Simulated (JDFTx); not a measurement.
# Run report: SnS, geometry relaxation (part 4 of 4)

SnS (4 atoms in the cell); Kohn-Sham DFT of a periodic cell, RPBE, PseudoDojo-SR-PBE-0.5-standard, no spin polarisation (JDFTx 1.7.0 (patched build)); cutoff 979.61 eV, 3×3×3 k-mesh, fermi-dirac of 0.05 eV. The structure derives from an entry of the Crystallography Open Database.

Geometry of the input (Å; fractional positions):
```
2.0740  -5.7400  0.0000
2.0740  5.7400  0.0000
0.0000  0.0000  4.1770
Sn 0.1200  0.8800  0.7500
Sn 0.8800  0.1200  0.2500
S  0.3490  0.6510  0.7500
S  0.6510  0.3490  0.2500
```

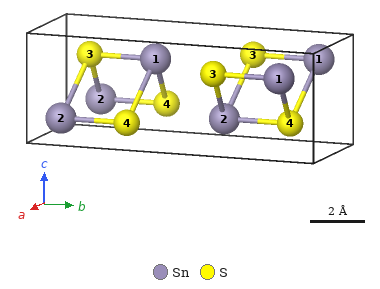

The input geometry (ball-and-stick view of the cell 2 times as large as that of the calculation, set on its symmetry axes, seen slightly off an axis; atoms are numbered from 1 in the order of the input).

**Summary**

```tsv
quantity	value
outcome	converged
space group (tolerance 0.01 Å)	Cmcm (63)
electrons treated	40
free energy	−4244.4176 eV
gap on the k-point mesh	1.46 eV
pressure	0.03 GPa
final volume	107.96 Å³
largest force (length of the vector) at the end	0.009 eV/Å
final cell	a = 6.576 Å, b = 6.576 Å, c = 4.173 Å, α = 90.00°, β = 90.00°, γ = 143.26°
```

Points of doubt noted for this run: coarse mesh.

Hardware used: one thread of Arm Neoverse V1. The host was shared with other jobs.
